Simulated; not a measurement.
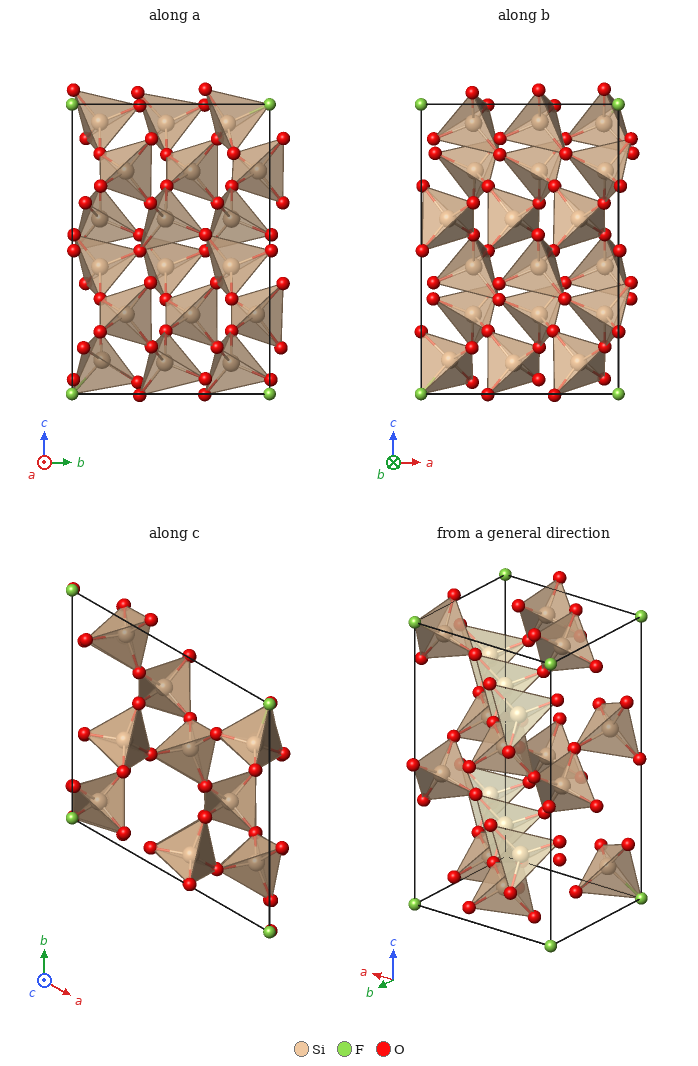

Polyhedral representation of a periodic structure, projected along the a axis, along the b axis, along the c axis and from a general direction. The outline marks the simulation cell. A few atoms beyond the faces are included.

Size of the cell: a = 8.52 Å, b = 8.52 Å, c = 10.82 Å, α = 90.00°, β = 90.00°, γ = 120.00°.

The bonds drawn are F–Si up to 1.95 Å, O–Si up to 2.05 Å (cut-off distances).

The composition is Si18O35F.

> What does the coordination shell of O look like?

Each O has two Si in a bent arrangement at about 1.6 to 1.7 Å.

> What kind of network do the bonds form?

The bonds build a three-dimensional framework.

Starting structure: a measured structure from the Crystallography Open Database, repeated into a supercell with a point defect put in. The atoms were relaxed in a fixed cell with the program, DFT, PBE, plane-wave PAW, scalar-relativistic, frozen cores.

The run behind this (54 atoms in its input) took 4.5 min of wall time on 4 threads of Intel Xeon Platinum 8259CL (Skylake/Cascade Lake), with a peak memory of 3.5 GiB. The host was shared, so the time is rough. The program was a development build.
